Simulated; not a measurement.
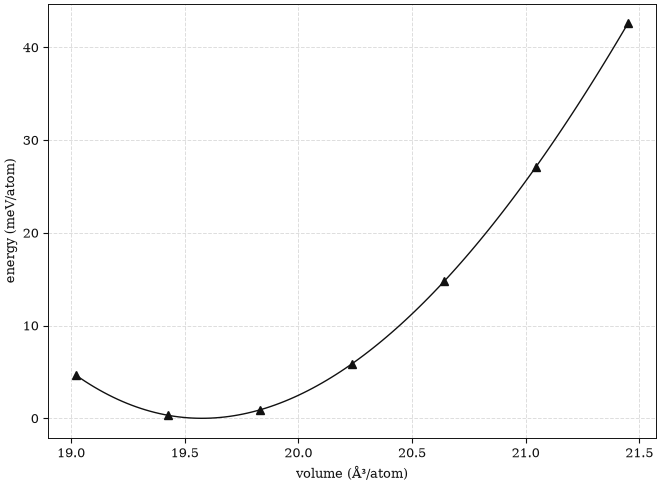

The picture above shows the energy against volume for GaP, space group P6_3mc (No. 186).

Structure:
```cif
data_structure
_symmetry_space_group_name_H-M 'P 1'
_symmetry_Int_Tables_number 1
_cell_length_a 3.8417
_cell_length_b 3.8417
_cell_length_c 6.3329
_cell_angle_alpha 90.000
_cell_angle_beta 90.000
_cell_angle_gamma 120.000
_cell_volume 80.94
loop_
_atom_site_label
_atom_site_type_symbol
_atom_site_fract_x
_atom_site_fract_y
_atom_site_fract_z
_atom_site_occupancy
Ga1 Ga 0.33333 0.66667 0.00005 1
Ga2 Ga 0.66667 0.33333 0.50005 1
P1 P 0.33333 0.66667 0.37395 1
P2 P 0.66667 0.33333 0.87395 1
```

How it was computed, with an electronic-structure code: plane-wave DFT, no spin polarisation; energies at scaled volumes of the given cell, shape and fractions fixed, counted from the fit's minimum, third-order Birch-Murnaghan fit. Level: LDA.

```tsv
setting	value
k mesh	8×8×4
occupations	Fermi–Dirac
smearing width	0.05 eV
potentials	built-in PAW
wave cutoff	420 eV
density cutoff	1680 eV
```

This calculation gives: equilibrium volume 19.58 Å³/atom and bulk modulus 90.0 GPa.

Now the level changes from LDA to r2SCAN. The second calculation uses wave cutoff 500.0 eV. How do these quantities change?

The equilibrium volume rises from 19.58 to 20.25 Å³/atom (+3.4 %) and the bulk modulus falls from 90.0 to 87.4 GPa (−2.9 %).

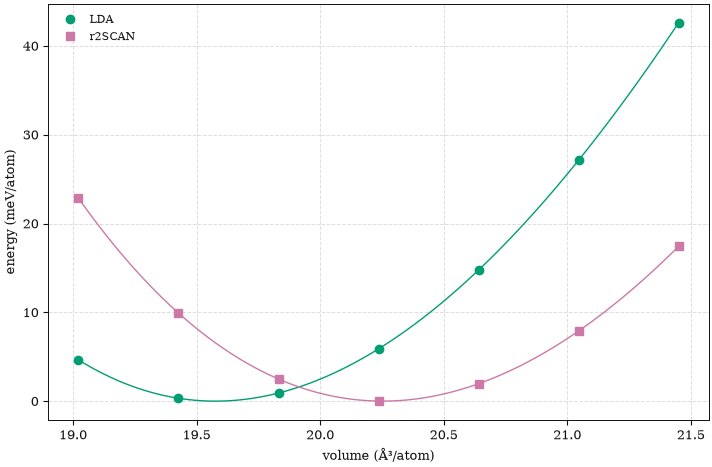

The two results together.

For both, limits of the calculation: the atomic fractions, and in a volume scan the shape, are frozen while scaling, which makes layered, chain and framework solids too stiff.

V0 and the bulk modulus come from third-order Birch–Murnaghan fits.

Wall-clock times with 4 atoms in the input: LDA single point (7 runs), 2.8 to 3.9 s each; r2SCAN single point (7 runs), 6 to 10 s each; LDA equation of state, 24 s; r2SCAN equation of state, 51 s. They ran on one thread of Intel Xeon at 2.3 GHz. Each time covers all that its run computed. The hosts were shared, so the times are rough. The program was a development build.
